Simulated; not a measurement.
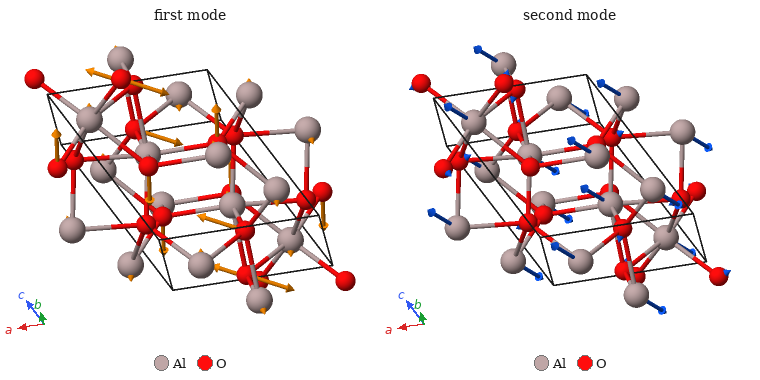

The system is Al₂O₃ (R-3c, No. 167; 10 atoms in the cell); the picture shows the reference structure; its two panels give the patterns of the first and the second mode as arrows. The energy is mapped over two normal modes frozen in (zone-centre modes of the 10-atom cell of this scan). First axis: amplitude of mode 5 (358 cm⁻¹), largest displacement. Second axis: amplitude of mode 10 (395 cm⁻¹), largest displacement. Nothing is relaxed (the cell and all other modes fixed). The scan uses a 9 × 9 grid. Points are written as (first, second). All energies are given in eV per cell relative to the lowest grid point. Method: DFT PBE, scalar-relativistic, plane waves, PAW. Settings: cutoff 520 eV, k-mesh 6×6×6, gaussian smearing 0.05 eV, no spin polarisation.

Its coordinates:

```yaml
crystal:
  lattice:
    - [2.40409, 1.38800, 4.37376]
    - [-2.40409, 1.38800, 4.37376]
    - [0.00000, -2.77600, 4.37376]
  atoms:
    - { symbol: Al, position: [0.85213, 0.85213, 0.85213] }
    - { symbol: Al, position: [0.64787, 0.64787, 0.64787] }
    - { symbol: Al, position: [0.14787, 0.14787, 0.14787] }
    - { symbol: Al, position: [0.35213, 0.35213, 0.35213] }
    - { symbol: O, position: [0.05616, 0.44384, 0.75000] }
    - { symbol: O, position: [0.75000, 0.05616, 0.44384] }
    - { symbol: O, position: [0.44384, 0.75000, 0.05616] }
    - { symbol: O, position: [0.94384, 0.55616, 0.25000] }
    - { symbol: O, position: [0.25000, 0.94384, 0.55616] }
    - { symbol: O, position: [0.55616, 0.25000, 0.94384] }
```

The input of one point:

```yaml
crystal:
  lattice:
    - [2.4040892946, 1.3880016014, 4.3737619151]
    - [-2.4040892946, 1.3880016014, 4.3737619151]
    - [0.0, -2.7760032028, 4.3737619151]
  atoms:
    - { symbol: Al, position: [0.8521293566, 0.8521293566, 0.8521293566] }
    - { symbol: Al, position: [0.6478706434, 0.6478706434, 0.6478706434] }
    - { symbol: Al, position: [0.1478706434, 0.1478706434, 0.1478706434] }
    - { symbol: Al, position: [0.3521293566, 0.3521293566, 0.3521293566] }
    - { symbol: O, position: [0.0561574038, 0.4438425962, 0.75] }
    - { symbol: O, position: [0.75, 0.0561574038, 0.4438425962] }
    - { symbol: O, position: [0.4438425962, 0.75, 0.0561574038] }
    - { symbol: O, position: [0.9438425962, 0.5561574038, 0.25] }
    - { symbol: O, position: [0.25, 0.9438425962, 0.5561574038] }
    - { symbol: O, position: [0.5561574038, 0.25, 0.9438425962] }
basis:
  ecutwfc: 520.0
kpoints:
  mp_grid: { grid: [6, 6, 6] }
hamiltonian:
  xc: pbe
  pseudopotentials: { kind: paw, paw: { folder: soft_1 } }
scf:
  occupations: { method: gaussian, width: 0.05 }
output:
  forces: true
  stress: true
  eigenvalues: true
```

Range: amplitude of mode 5 (358 cm⁻¹), largest displacement from −0.155 to 0.155 Å; amplitude of mode 10 (395 cm⁻¹), largest displacement from −0.069 to 0.069 Å.

Question: Predict the map.

Answer: The lowest grid point is at (0.000 Å, 0.000 Å). It is the only kind of minimum in the scanned range. The highest grid point, (0.155 Å, −0.069 Å), lies 0.589 eV above the lowest. The gap on the k-mesh is 5.9 eV at the lowest point and runs from 5.4 to 5.9 eV over the map.

```tsv
second ↓, first →	−0.155	−0.116	−0.077	−0.039	0.000	0.039	0.077	0.116	0.155
0.069	0.462	0.323	0.223	0.162	0.141	0.162	0.226	0.333	0.486
0.052	0.412	0.268	0.165	0.102	0.081	0.102	0.168	0.278	0.436
0.035	0.378	0.230	0.123	0.058	0.036	0.059	0.126	0.240	0.402
0.017	0.361	0.208	0.099	0.032	0.009	0.032	0.102	0.219	0.385
0.000	0.362	0.205	0.092	0.023	0.000	0.024	0.095	0.215	0.387
−0.017	0.382	0.221	0.104	0.033	0.010	0.034	0.107	0.231	0.407
−0.035	0.422	0.256	0.136	0.063	0.039	0.064	0.139	0.266	0.447
−0.052	0.482	0.312	0.189	0.114	0.089	0.114	0.192	0.322	0.507
−0.069	0.564	0.389	0.263	0.186	0.160	0.187	0.266	0.400	0.589
```

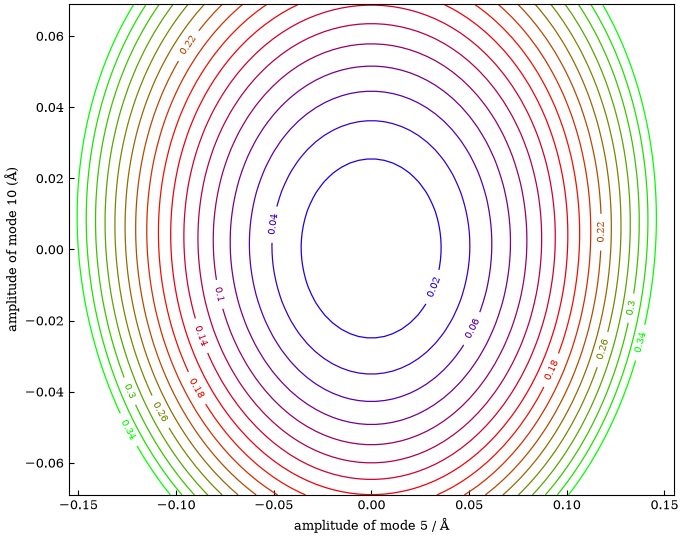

Drawn: contour lines labelled in eV (none above 0.34). Between grid points the surface is interpolated.

Each point was launched as `dft run input.yaml --threads 4 --pin off --max-ram 8192MiB --backend cpu --events-out ev --progress --plain --runs-dir out`. Time for the 81 points that were run: 19 min on 4 threads of Arm Neoverse N1, on a shared host.
